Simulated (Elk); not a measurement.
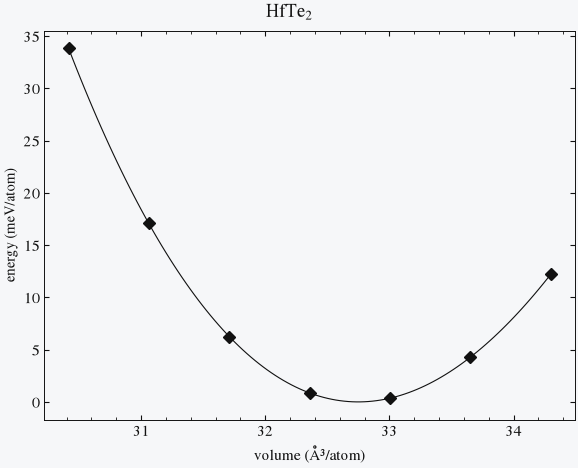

The plot gives the computed energy against volume for HfTe₂, space group P-3m1 (No. 164).

Cell as given: a = 3.992 Å, b = 3.992 Å, c = 7.032 Å, α = 90.00°, β = 90.00°, γ = 120.00°; 3 atoms.

Method: all-electron LAPW DFT, no spin polarisation; energies at scaled volumes of the given cell, shape and fractions fixed, counted from the fit's minimum, third-order Birch-Murnaghan fit (Elk 11.2.3 (patched build)). Level: PBE.

```tsv
setting	value
k mesh	8×8×4
occupations	Fermi–Dirac
smearing width	0.05 eV
potentials	APW+lo converged
program settings	rgkmax 10
```

Tabulate the plotted points.

```tsv
volume (Å³/atom)	energy (meV/atom)
30.42	33.82
31.06	17.09
31.71	6.22
32.36	0.87
33.00	0.34
33.65	4.29
34.30	12.19
```

Note: the atomic fractions, and in a volume scan the shape, are frozen while scaling, which makes layered, chain and framework solids too stiff.

Timing: the PBE equation of state behind this (3 atoms in its input) needed 16 min of wall time on 4 threads of Intel Xeon Platinum 8259CL (Skylake/Cascade Lake). The command was `OMP_NUM_THREADS=4 elk`. The host was shared, so the time is rough.
